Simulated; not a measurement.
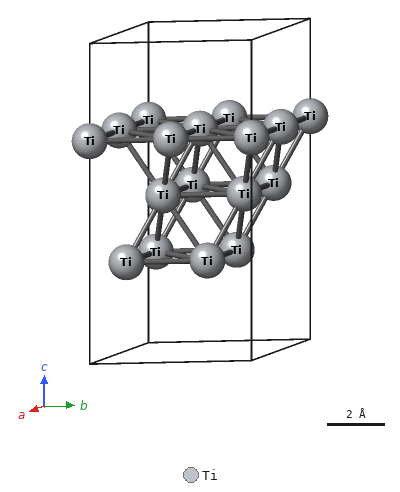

Fig. 1: The input geometry (ball-and-stick view of the 2 × 2 repeat of the cell, with the vacuum cut short, seen slightly off an axis). An atom can appear more than once, as a periodic image. Near neighbours in the periodic cell (some may lie outside the picture): Ti has 9 Ti at 2.80 to 2.91 Å; Ti has 12 Ti at 2.80 to 2.91 Å.

Single-point calculation of Ti

System: Ti (slab, 3 atoms in the cell).
Method: DFT PBE, scalar-relativistic, plane waves, PAW, PAW set soft_1, no spin polarisation.

The structure derives from an entry of the Crystallography Open Database.

## Output
```
Engine: dft, aarch64-unknown-linux-gnu
Pseudopotentials: kind: paw
Pseudopotential: Ti, paw, valence charge 12, recommended cutoff 420 eV (normal), [file]
Functional definition: PBE
  parameter kappa = 0.804
  parameter beta = 0.06672455060314922
  exchange = pbe_x(kappa = kappa, mu = beta*pi^2/3)
  correlation = pbe_c(beta = beta)
Crystal: 3 atoms, lattice volume = 146.377 Å³
Basis set: ecut = 420 eV, 2839 PW (Γ), exchange–correlation on 40×40×270 points (8 copies of the dense FFT grid, shifted against one another)
Bands: 22, of which v1, the nominal top of the filled ones, is band 18 counted from 1 (17 counted from 0)
Symmetry: 6 space group operations
Space group: P3m1 (ITA 156), of the structure as read, at distance tolerance 5.3e-5 Å
k-points: 12 of 81 (time reversal used)
Non-local potential: Ti, projectors of the file, l = 0: 3, l = 1: 2, l = 2: 3, l = 3: 1
PAW form: soft (Blöchl's): semilocal exchange-correlation on the pseudo side does not see the compensation charge
PAW one-centre angular grid: Ti, 590 points (default); XC on 64 Gauss nodes
Initial density: superposition of atomic densities (neutral atoms: chi_scale 0, normalization atom)
Initial wavefunctions: pseudopotential atomic-orbital guess
Functional: x = pbe(κ = 0.804, μ = 0.2195149727645171), c = pbe(β = 0.06672455060314922)
SCF iter   1: F=—  HF=-7500.418255 eV  |F-HF|=—  |Δ(HF+E_count)|=         —  Δρ=5.85e-2  dr2=4.18e1  ethr=3.10e-3  p=-0.000 e·Å  D=-9.78e-7 V/Å  ΔV_dip=0.00 eV  dr2_dipole=1.29e-6  V_vac-E_F(+/−)=7.90/7.90 eV  ⟨swp⟩=7.6  Hψ=1361  notcnv=0
efield: sawtooth ramp at fractional position 0.7924 (placed from the atoms, in the widest stretch of the axis that holds none; the zero of the levels goes with the place), width 0.0400; the density the first Hamiltonian is built on has a dipole p = -0.000 e·Å; the dipole correction subtracts the counter field D = -9.78e-7 V/Å, which shifts the + side's vacuum level by +0.00 eV against the − side's; the planar-averaged density in the ramp window peaks in size at 1.3e-6 e/Å³
preconditioner: auto → LDOS  [metal: Δε(μ)=0.131 eV  Ē_g=2.737 eV  σ=0.100 eV  W_gap=0.48  n_scr=12 (ndim 8)  ℏωp=10.6 eV  f_vac=0.545  D(μ)=3.54/eV (n_scr^D=12)  β→1.0]
SCF iter   2: F=—  HF=-7499.304478 eV  |F-HF|=—  |Δ(HF+E_count)|=    1.11e0  Δρ=5.26e-2  dr2=3.96e1  ethr=3.10e-3  p=-0.001 e·Å  D=-1.05e-3 V/Å  ΔV_dip=0.02 eV  dr2_dipole=2.89e-6  V_vac-E_F(+/−)=2.55/2.53 eV  ⟨swp⟩=4.2  Hψ=785  notcnv=0
SCF iter   3: F=—  HF=-7497.149718 eV  |F-HF|=—  |Δ(HF+E_count)|=    2.15e0  Δρ=7.15e-3  dr2=2.50e-1  ethr=3.10e-3  p=0.000 e·Å  D=3.13e-4 V/Å  ΔV_dip=-0.01 eV  dr2_dipole=1.56e-5  V_vac-E_F(+/−)=5.15/5.16 eV  ⟨swp⟩=4.0  Hψ=707  notcnv=0
SCF iter   4: F=—  HF=-7497.138247 eV  |F-HF|=—  |Δ(HF+E_count)|=   1.15e-2  Δρ=2.57e-3  dr2=1.28e-2  ethr=6.94e-4  p=0.000 e·Å  D=2.33e-4 V/Å  ΔV_dip=-0.00 eV  dr2_dipole=3.05e-5  V_vac-E_F(+/−)=4.84/4.84 eV  ⟨swp⟩=2.0  Hψ=402  notcnv=0
SCF iter   5: F=—  HF=-7497.140826 eV  |F-HF|=—  |Δ(HF+E_count)|=   2.58e-3  Δρ=1.55e-3  dr2=1.37e-2  ethr=3.54e-5  p=0.000 e·Å  D=1.50e-4 V/Å  ΔV_dip=-0.00 eV  dr2_dipole=5.73e-9  V_vac-E_F(+/−)=4.69/4.70 eV  ⟨swp⟩=3.1  Hψ=506  notcnv=0
SCF iter   6: F=—  HF=-7497.140815 eV  |F-HF|=—  |Δ(HF+E_count)|=   1.16e-5  Δρ=5.37e-4  dr2=2.48e-3  ethr=3.54e-5  p=0.000 e·Å  D=8.98e-5 V/Å  ΔV_dip=-0.00 eV  dr2_dipole=1.27e-9  V_vac-E_F(+/−)=4.68/4.69 eV  ⟨swp⟩=1.8  Hψ=295  notcnv=0
SCF iter   7: F=—  HF=-7497.140787 eV  |F-HF|=—  |Δ(HF+E_count)|=   2.77e-5  Δρ=1.62e-4  dr2=2.15e-4  ethr=6.89e-6  p=0.000 e·Å  D=5.39e-5 V/Å  ΔV_dip=-0.00 eV  dr2_dipole=4.12e-8  V_vac-E_F(+/−)=4.65/4.65 eV  ⟨swp⟩=1.4  Hψ=271  notcnv=0
SCF iter   8: F=—  HF=-7497.140797 eV  |F-HF|=—  |Δ(HF+E_count)|=   9.93e-6  Δρ=5.61e-5  dr2=4.11e-5  ethr=5.97e-7  p=0.000 e·Å  D=1.70e-5 V/Å  ΔV_dip=-0.00 eV  dr2_dipole=3.98e-9  V_vac-E_F(+/−)=4.63/4.63 eV  ⟨swp⟩=2.1  Hψ=321  notcnv=0
SCF iter   9: F=—  HF=-7497.140832 eV  |F-HF|=—  |Δ(HF+E_count)|=   3.51e-5  Δρ=1.47e-5  dr2=4.16e-7  ethr=1.14e-7  p=0.000 e·Å  D=6.69e-6 V/Å  ΔV_dip=-0.00 eV  dr2_dipole=1.45e-10  V_vac-E_F(+/−)=4.62/4.62 eV  ⟨swp⟩=1.9  Hψ=301  notcnv=0
SCF iter  10: F=-7497.140833 eV  HF=-7497.140833 eV  |F-HF|=2.76e-10  |Δ(HF+E_count)|=   6.40e-7  Δρ=5.22e-6  dr2=4.51e-8  ethr=2.78e-10  p=0.000 e·Å  D=3.69e-6 V/Å  ΔV_dip=-0.00 eV  dr2_dipole=3.89e-9  V_vac-E_F(+/−)=4.62/4.62 eV  ⟨swp⟩=9.6  Hψ=1485  notcnv=0
SCF 1 converged in 10 iterations: F = -7497.140833 eV  dr2 = 4.51e-8
  greatest PAW one-centre occupation: 0.999 electrons in one spin orbital (limit 2), on the Ti atom at site 0 (counted from 0), in its partial waves of l = 0
```

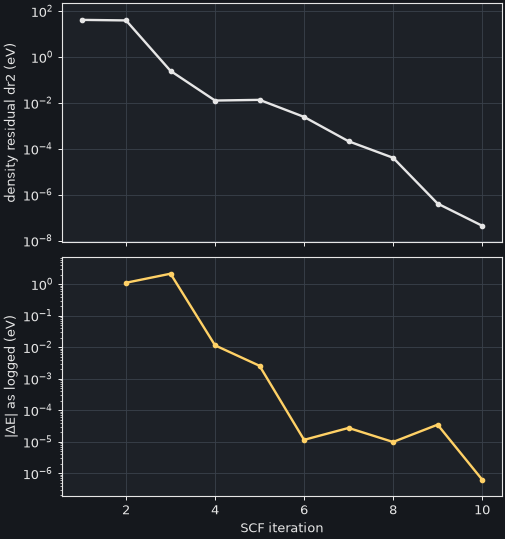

Fig. 2: Convergence of the self-consistent field: density residual dr2 and size of the energy change against the SCF iteration. The residual falls almost steadily, with no more than small rises.

```
SCF converged after 10 iterations
Free energy (F): -7497.140833 eV
Harris-Foulkes:  -7497.140833 eV  (|F-HF|=2.76e-10)
Internal energy: -7497.115482 eV  (E = F + TS)
E sigma→0 (E₀):  -7497.128157 eV
Entropy (-TS):   -0.025351 eV (-8.450 meV/atom)
Fermi energy:    1.905160 eV
Dipole field:    D = -0.000094 V/Å  (p = -0.000076 e·Å, saw-weighted, corrected)
Work function:   Φ+ = 4.6196 eV   Φ− = 4.6177 eV
Levels:          The Fermi level and band energies are counted from a zero that moves with the ramp; work functions are not
--- Per-component energies (eV) ---
  E_band       = -881.023647
  E_kinetic    = 844.439162
  E_local      = -26878.996957  (includes V_loc(G=0)·N_el)
  E_nonlocal   = 182.923858
  E_hartree    = 12964.185611
  E_xc         = -346.868619
  E_vxc        = -434.163838  (∫ρ·V_xc dr)
  E_paw        = -3127.550855  (= ΣΔE_a)
  E_vpaw       = -523.593535  (= ΣTr[D̂ρ^β])
  E_aug_tail   = -0.000237  (compensation charges beyond the density's cutoff)
  E_efield     = 0.000000  (sawtooth field / dipole correction)
  E_vefield    = 0.000000  (∫n·V_field dr)
  E_ewald      = 8864.752555
  E_smearing   = -0.025351  (= −TS)
  E_closure    = -0.000000  (closes the sum)
  Σ components = -7497.140833   (vs F -7497.140833, Δ=0.00e0)
--- Forces (eV/Å), atoms counted from 1 ---
  atom   1  Ti     0.00000000    -0.00000000     0.00019398
  atom   2  Ti    -0.00000000    -0.00000000    -0.00056684
  atom   3  Ti     0.00000000     0.00000000     0.00046392
  max |Σ_I F_I| component: 9.11e-5 eV/Å
--- Band table (eV; the first three rows and the last of 12) ---
  k-point 0: bands = ["-54.8921", "-54.8799", "-54.5384", "-31.3647", "-31.1788", "-30.8680", "-30.8680", "-30.8616", "-30.8616", "-30.6675", "-30.5250", "-30.5250", "-3.6666", "-2.3067", "-1.0386", "1.8271", "1.8500", "2.6003", "2.6003", "2.7368", "2.8177", "2.8347"]
  k-point 1: bands = ["-54.8814", "-54.8704", "-54.5302", "-31.3440", "-31.1769", "-30.9339", "-30.9272", "-30.8834", "-30.8756", "-30.6611", "-30.5796", "-30.5376", "-3.3223", "-1.9769", "-0.7288", "1.7731", "1.8074", "2.1430", "2.4925", "2.5712", "2.8066", "2.8283"]
  k-point 2: bands = ["-54.8541", "-54.8462", "-54.5092", "-31.2957", "-31.1799", "-31.0901", "-31.0777", "-30.9221", "-30.9108", "-30.7080", "-30.6630", "-30.5695", "-2.3934", "-1.1455", "0.0044", "1.2730", "1.4857", "1.7670", "2.0925", "2.2097", "2.9250", "3.0636"]
  k-point 11: bands = ["-54.7877", "-54.7877", "-54.4586", "-31.2879", "-31.2403", "-31.2403", "-31.2185", "-31.1459", "-31.1458", "-30.8099", "-30.8099", "-30.6990", "0.5196", "0.5198", "0.6031", "1.2027", "1.2027", "1.7225", "2.0360", "2.0360", "2.1296", "2.2903"]
```

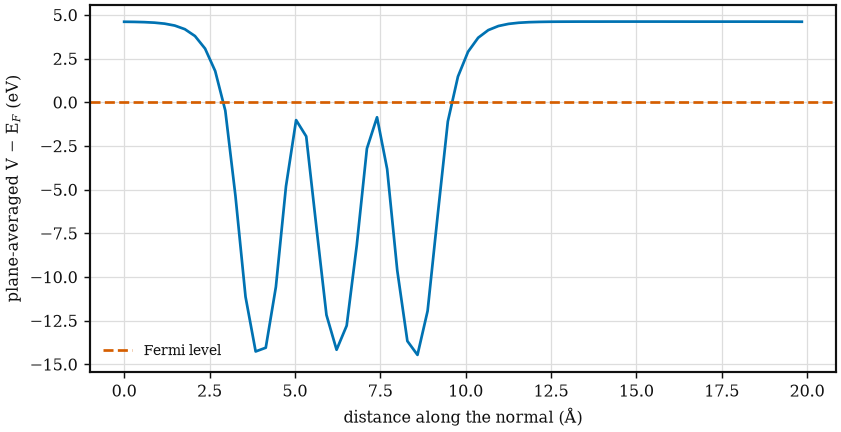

Fig. 3: Plane average of the electrostatic potential energy of an electron across the cell, from the Fermi level. The vacuum level lies 4.62 eV above the Fermi level.

The run was set up as follows.

## Input file
```yaml
crystal:
  lattice:
    - [2.9075446938, 0.0, 0.0]
    - [-1.4537723469, 2.5180075675, 0.0]
    - [0.0, 0.0, 19.9935259089]
  atoms:
    - { symbol: Ti, position: [0.6666666667, 0.3333333333, 0.2000647619] }
    - { symbol: Ti, position: [0.3333333333, 0.6666666667, 0.3124429307] }
    - { symbol: Ti, position: [0.0, 0.0, 0.4248138096] }
basis:
  ecutwfc: 420
kpoints:
  mp_grid: { grid: [9, 9, 1] }
hamiltonian:
  xc: pbe
  pseudopotentials: { kind: paw, paw: { folder: soft_1 } }
scf:
  occupations: { method: gaussian, width: 0.1 }
output:
  forces: true
  eigenvalues: true
efield:
  axis: 3
  dipole_correction: true
  ramp_width: 0.04
```

Launched with:
```bash
dft run input.yaml --threads 1 --pin off --max-ram 3072MiB --backend cpu --events-out ev --progress --plain --runs-dir out
```

## Results in brief

| quantity | value |
| --- | --- |
| outcome | converged |
| electrons treated | 36 |
| free energy | −7497.1408 eV |
| work function, top face | 4.62 eV |
| work function, bottom face | 4.62 eV |
| Fermi energy | 1.905 eV |
| gap on the k-point mesh | none (metallic) |
| work function (upper face) | 4.62 eV |
| largest force (length of the vector) | 0.001 eV/Å |
| hardware | 1 thread of Arm Neoverse V2, 24 GiB of memory available, shared host |
| wall time | 4.3 s |
| peak memory | 0.31 GiB |
